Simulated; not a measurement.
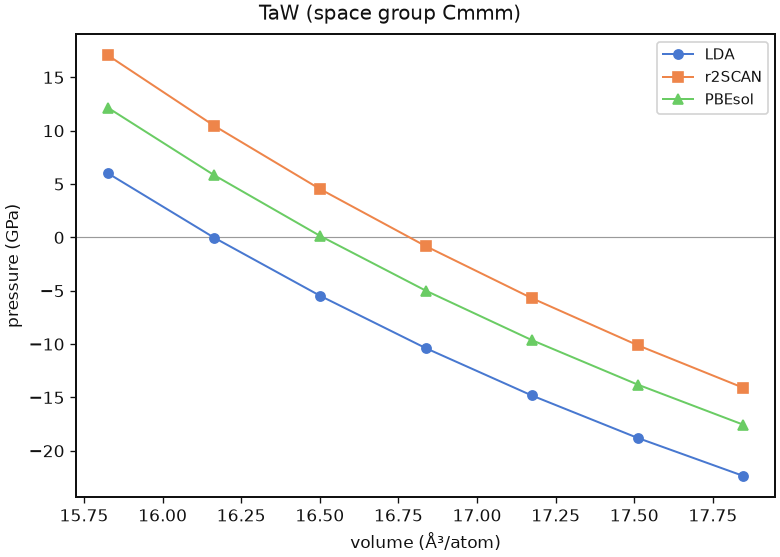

The figure shows the pressure against volume, with one curve for each functional, for TaW (space group Cmmm).

Computed with an electronic-structure code: plane-wave DFT, no spin polarisation; energies at scaled volumes of the given cell, shape and fractions fixed, counted from the fit's minimum, third-order Birch-Murnaghan fit. All runs: no spin polarisation.

- k mesh: 10×10×6
- occupations: Fermi–Dirac
- smearing width: 0.05 eV
- potentials: built-in PAW

Settings that differ: LDA: density cutoff 1680 eV, wave cutoff 420 eV; r2SCAN: density cutoff 2000 eV, wave cutoff 500 eV; PBEsol: density cutoff 1680 eV, wave cutoff 420 eV.

Order the curves by fitted equilibrium volume, smallest first.

LDA 16.162, PBEsol 16.509, r2SCAN 16.783 Å³/atom.

Order the curves by fitted bulk modulus, smallest first.

r2SCAN 258.7, PBEsol 264.1, LDA 275.6 GPa.

For LDA: how does the pressure vary with volume?

It falls from 6.00 GPa at volume 15.83 Å³/atom to −22.36 GPa at 17.85 Å³/atom, and changes sign near 16.16 Å³/atom.

For r2SCAN: how does the pressure vary with volume?

It falls from 17.05 GPa at volume 15.83 Å³/atom to −14.10 GPa at 17.85 Å³/atom, and changes sign near 16.79 Å³/atom.

For PBEsol: read off the course of the pressure.

It falls from 12.14 GPa at volume 15.83 Å³/atom to −17.56 GPa at 17.85 Å³/atom, and changes sign near 16.51 Å³/atom.

Note: the atomic fractions, and in a volume scan the shape, are frozen while scaling, which makes layered, chain and framework solids too stiff.

Run times: 24 timed runs behind this (inputs of 2 atoms) needed 1.6 to 28 s of wall time each (median 2.4 s), on 1 to 2 threads of Intel Xeon Platinum 8375C (Ice Lake) or Intel Xeon at 2.3 GHz. Of these: LDA single point (7 runs), 1.6 to 2.2 s each on 2 threads; r2SCAN single point (7 runs), 3.6 to 4.9 s each on 2 threads; LDA equation of state, 13 s on 2 threads; r2SCAN equation of state, 28 s on 2 threads. This isn't a like-for-like benchmark. The hosts were shared, and the program was a development build.
